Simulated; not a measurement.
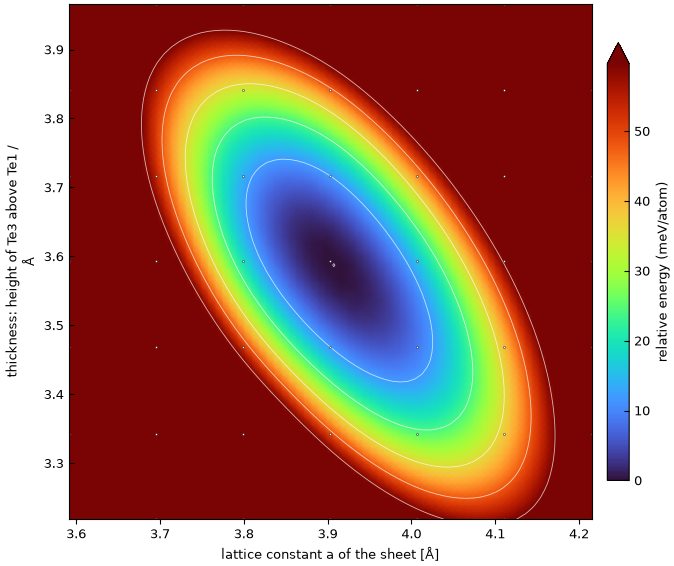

A two-dimensional sheet of HfTe₂ (3 atoms in the cell). 
- The lattice constant and the thickness of a sheet are varied, nothing relaxed.
- First axis: lattice constant a of the sheet (both vectors scaled alike). Second axis: thickness: height of Te3 above Te1, all heights scaled alike.
- The scan uses a 7 × 7 grid.
- Points are written as (first, second).
- Energies are in meV/atom, from the lowest grid point.
- Theory: DFT PBE+D3(BJ), scalar-relativistic, plane waves, PAW. Settings: cutoff 420 eV, k-mesh 12×12×1, gaussian smearing 0.1 eV, no spin polarisation.

The picture shows a smooth colour map with a few white contour lines, dots at the grid points, one colour for all values above the top of the scale. Between grid points the surface is interpolated.

**Where is the minimum, and how stiff is the well along each coordinate?**

The interpolated minimum is at the first coordinate ≈ 3.903 Å, the second coordinate ≈ 3.593 Å. The curvatures there are about 9.5 eV/Å² and 4.7 eV/Å², with a cross term of about 4.3 eV/Å² (per cell of 3 atoms). Round the minimum the valley is strongly tilted: raising the first coordinate shifts the best value of the second coordinate downwards (coupling k₁₂/√(k₁₁k₂₂) about 0.6).

PAW datasets: the set soft_1.

The run behind this (3 atoms in its input) needed 34 min of wall time on one thread of Arm Neoverse N1. Launch command: `dft run input.yaml --threads 1 --pin off --max-ram 3072MiB --backend cpu --events-out ev --progress --plain --runs-dir out`. The host was shared, so the time is rough. The program was a development build.
